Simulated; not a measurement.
# Calculations on AgCl

## 1. A change

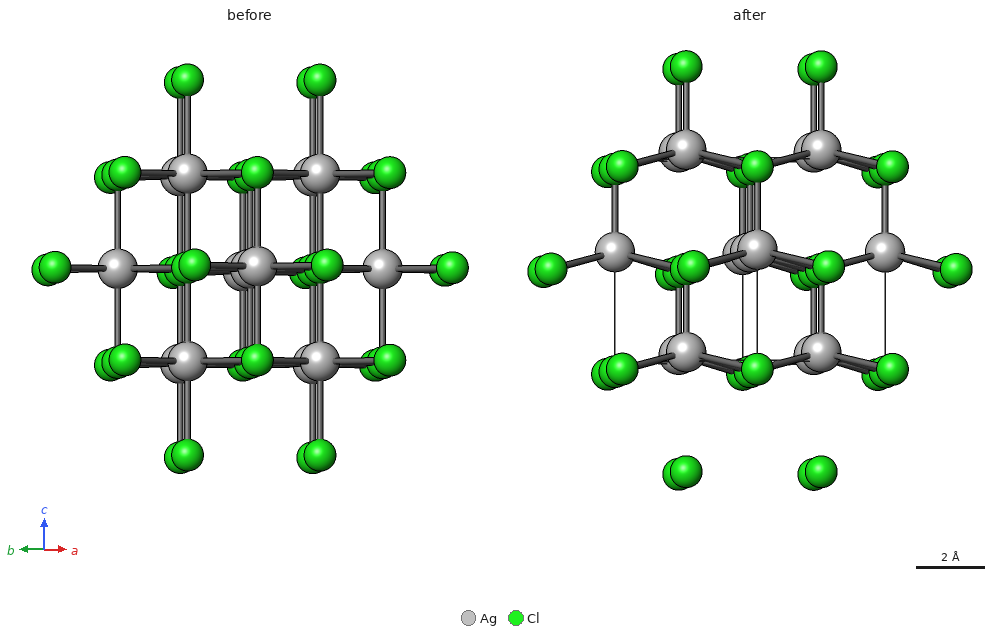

Left: a symmetric starting cell of AgCl. Right: the same structure after one change, at the same scale. A ball-and-stick model of the conventional cell (4 times the calculation's cell), seen from a free direction. Lengths and directions refer to the drawn axes.

Level of theory: DFT PBE, scalar-relativistic, plane waves, PAW. Settings: plane-wave cutoff 420 eV; k-point mesh 8 × 8 × 8; occupations gaussian; smearing width 0.02 eV; no spin polarisation.

Question: What distinguishes the right structure from the left one?

Answer: The cell is strained by +8.0 % along c and +2.0 % across it (volume +12.3 %) and atoms are displaced by 0.27 Å relative to the cell: Ag 0.27 Å along +c, Cl 0.27 Å along −c. No relaxation follows. The starting cell wasn't computed here and needn't be at equilibrium, so the pressure needn't be due to the change alone.

Question: How do the computed properties respond?

Answer: Among the bonded contacts that change: Ag–Cl 2.773 → 2.455 to 3.534 Å. The space group (tolerance 0.01 Å) goes from Fm-3m (No. 225) to I4mm (No. 107). The pressure is 0.0 GPa (not all of it need come from the change, since the unchanged cell can be under pressure at this level too). The principal stresses (compression positive) are 4.0 GPa along c and −2.1 GPa across it. The largest forces, 0.55 eV/Å, act on Ag and Cl; on the Ag atom it points along −c. The forces point straight back along the displacements (cosine −1.00).

## 2. A change

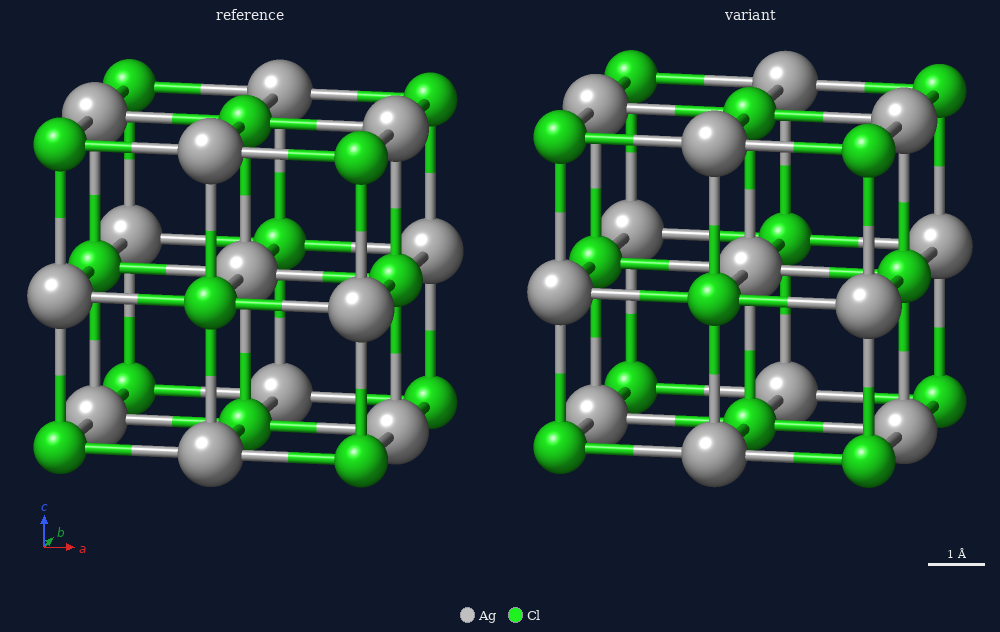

Left: a symmetric starting cell of AgCl. Right: the same structure after one change, at the same scale. The picture is a ball-and-stick view of the conventional cell (4 times the calculation's cell), seen slightly off an axis. Lengths and directions refer to the drawn axes.

Level of theory: DFT PBE, scalar-relativistic, plane waves, PAW. Set-up: plane-wave cutoff 420 eV; k-point mesh 8 × 8 × 8; occupations gaussian; smearing width 0.02 eV; no spin polarisation.

What was changed?

All lengths are scaled by +2.5 % (volume +7.6 %), the atoms keeping their fractional coordinates. No relaxation follows. The starting cell wasn't computed here and needn't be at equilibrium, so the pressure needn't be due to the change alone.

How do the computed properties respond?

Some distances before and after: Ag–Cl 2.773 → 2.842 Å. The space group stays Fm-3m (No. 225). The pressure is −1.5 GPa (not all of it need come from the change, since the unchanged cell can be under pressure at this level too). All forces vanish by symmetry.

## 3. Distortion

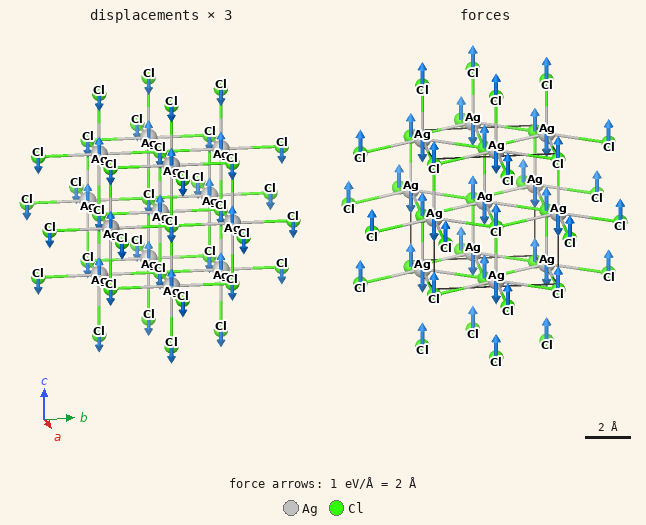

Left: a symmetric starting cell of AgCl, with blue arrows for the displacements applied to it (without the part that the change of the cell carries along). Right: the displaced structure with the computed forces. Besides, the cell is strained by +8.0 % along c and +2.0 % across it (volume +12.3 %). A ball-and-stick model of the conventional cell (4 times the calculation's cell), seen slightly off an axis. Lengths and directions refer to the drawn axes.

Computed with an electronic-structure code, DFT PBE, scalar-relativistic, plane waves, PAW. Set-up: plane-wave cutoff 420 eV; k-point mesh 8 × 8 × 8; occupations gaussian; smearing width 0.02 eV; no spin polarisation.

> Describe the distortion and the response.

Atoms are displaced by 0.27 Å relative to the cell: Ag 0.27 Å along +c, Cl 0.27 Å along −c. No relaxation follows. The starting cell wasn't computed here and needn't be at equilibrium, so the pressure needn't be due to the change alone. The pressure is 0.0 GPa (not all of it need come from the change, since the unchanged cell can be under pressure at this level too). The principal stresses (compression positive) are 4.0 GPa along c and −2.1 GPa across it. The largest forces, 0.55 eV/Å, act on Ag and Cl; on the Ag atom it points along −c. The forces point straight back along the displacements (cosine −1.00). Near-neighbour distances before and after: Ag–Cl 2.773 → 2.455 to 3.534 Å. The space group (tolerance 0.01 Å) goes from Fm-3m (No. 225) to I4mm (No. 107).

Timing: of two timed runs behind this (PBE single point; inputs of 2 atoms), the shorter took 0.76 s of wall time and the longer 2 s, on one thread (processor not recorded). Launch command: `dft run input.yaml --threads 1 --pin off --max-ram 1331MiB --backend cpu --events-out ev --progress --plain --runs-dir out`. The program was a development build.
